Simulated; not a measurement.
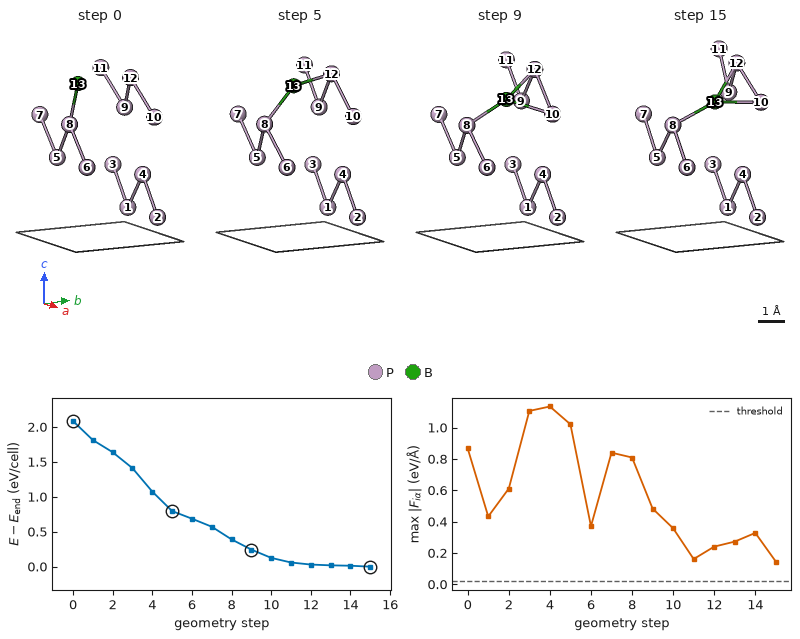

Frames of a constrained relaxation of a slab of composition BP₁₂ (cut from the Cmce phase), marked on the history of the run. A ball-and-stick model of the cell of the calculation, outlined in the plane, without the vacuum, seen slightly off an axis.

Case: B put near a bridge P-P site. The slab is the (0 0 1) face of P with B on it. 6 atoms are held fixed.

Computed with an electronic-structure code, DFT PBE+D3(BJ), scalar-relativistic, plane waves, PAW.

Input
```yaml
crystal:
  lattice:
    - [6.6450486461, 0.0, 0.0]
    - [-1.6612621615, 5.0957604091, 0.0]
    - [0.0, 0.0, 24.6510746694]
  atoms:
    - { symbol: P, position: [0.4468098277, 0.7872393108, 0.3448125534] }
    - { symbol: P, position: [0.9468098277, 0.7872393108, 0.3448125534] }
    - { symbol: P, position: [0.1968098277, 0.7872393108, 0.4050214038] }
    - { symbol: P, position: [0.6968098277, 0.7872393108, 0.4050214038] }
    - { symbol: P, position: [0.3031901723, 0.2127606892, 0.429329392] }
    - { symbol: P, position: [0.8031901723, 0.2127606892, 0.429329392] }
    - { symbol: P, position: [0.0479243821, 0.1918003676, 0.4898410873] }
    - { symbol: P, position: [0.5479243821, 0.1918003676, 0.4898410873] }
    - { symbol: P, position: [0.4397086658, 0.7619896223, 0.5041806792] }
    - { symbol: P, position: [0.9397086658, 0.7619896223, 0.5041806792] }
    - { symbol: P, position: [0.1711707447, 0.6886726252, 0.5599651068] }
    - { symbol: P, position: [0.6711707447, 0.6886726252, 0.5599651068] }
    - { symbol: B, position: [0.6819171377, 0.19554108, 0.5591537832] }
basis:
  ecutwfc: 420
kpoints:
  mp_grid: { grid: [5, 6, 1] }
hamiltonian:
  xc: pbe
  dispersion: d3bj
scf:
  occupations: { method: gaussian, width: 0.1 }
output:
  forces: true
  eigenvalues: true
  write_density: true
  write_potential: true
  elf: true
  volumetric_format: npy
relax:
  adjacent_minimum: "off"
  f_tol: 0.02
  max_steps: 70
  constraints: [{ sites: [0, 1, 2, 3, 4, 5] }]
efield:
  axis: 3
  dipole_correction: true
  ramp_width: 0.04
```

Run as
```bash
dft run input.yaml --threads 4 --pin off --max-ram 10240MiB --backend cpu --events-out ev --progress --plain --runs-dir out
```

Q: Describe the path.

A: The run was cut off at its time limit before it had confirmed the relaxation, so the last structure need not be the relaxed one. After 15 geometry steps the energy has fallen by 2.085 eV per cell of the calculation. Largest force component: 0.87 eV/Å at the start, 0.15 eV/Å at the end. The largest move is that of B13, 1.99 Å at 64° to the normal (−c side). By element the largest moves are B 1.99 Å, P 1.07 Å. The cell doesn't change. Some distances before and after: P10–B13 3.281 → 1.914 Å, P12–B13 2.666 → 1.885 Å, P4–P9 2.961 → 3.567 Å, P3–P10 2.961 → 3.459 Å. New bonds form, among them: P10–B13 (3.28 → 1.91 Å), P12–B13 (2.67 → 1.89 Å). Among the angles between lasting bonds that change: P9–P8–B13 82.5° → 127.8°, P5–P8–B13 159.0° → 116.6°, P6–P8–P9 98.9° → 111.9°. Cost: 7.1 min on 4 threads of Arm Neoverse V1, on a shared host, peak memory 1.4 GiB. From step 0 to 5: B13 moves most (0.85 Å), energy −1.289 eV per cell of the calculation. From step 5 to 9: B13 moves most (0.75 Å), energy −0.552 eV per cell of the calculation. From step 9 to 15: P11 moves most (0.68 Å), energy −0.244 eV per cell of the calculation.

```json
{"step": "0", "E − E(0), meV/atom": "0.00", "largest force component, eV/Å": "0.8670"}
{"step": "1", "E − E(0), meV/atom": "-20.90", "largest force component, eV/Å": "0.4332"}
{"step": "2", "E − E(0), meV/atom": "-34.31", "largest force component, eV/Å": "0.6113"}
{"step": "3", "E − E(0), meV/atom": "-51.87", "largest force component, eV/Å": "1.1066"}
{"step": "4", "E − E(0), meV/atom": "-77.67", "largest force component, eV/Å": "1.1350"}
{"step": "5", "E − E(0), meV/atom": "-99.13", "largest force component, eV/Å": "1.0214"}
{"step": "6", "E − E(0), meV/atom": "-107.53", "largest force component, eV/Å": "0.3711"}
{"step": "7", "E − E(0), meV/atom": "-116.38", "largest force component, eV/Å": "0.8402"}
{"step": "8", "E − E(0), meV/atom": "-130.34", "largest force component, eV/Å": "0.8095"}
{"step": "9", "E − E(0), meV/atom": "-141.59", "largest force component, eV/Å": "0.4837"}
{"step": "10", "E − E(0), meV/atom": "-150.69", "largest force component, eV/Å": "0.3578"}
{"step": "11", "E − E(0), meV/atom": "-155.79", "largest force component, eV/Å": "0.1615"}
{"step": "12", "E − E(0), meV/atom": "-158.06", "largest force component, eV/Å": "0.2408"}
{"step": "13", "E − E(0), meV/atom": "-158.92", "largest force component, eV/Å": "0.2728"}
{"step": "14", "E − E(0), meV/atom": "-159.35", "largest force component, eV/Å": "0.3283"}
{"step": "15", "E − E(0), meV/atom": "-160.39", "largest force component, eV/Å": "0.1453"}
```

Limits of the set-up: the periodic images lie only 5.4 Å apart, so the values are limited by the cell's size.
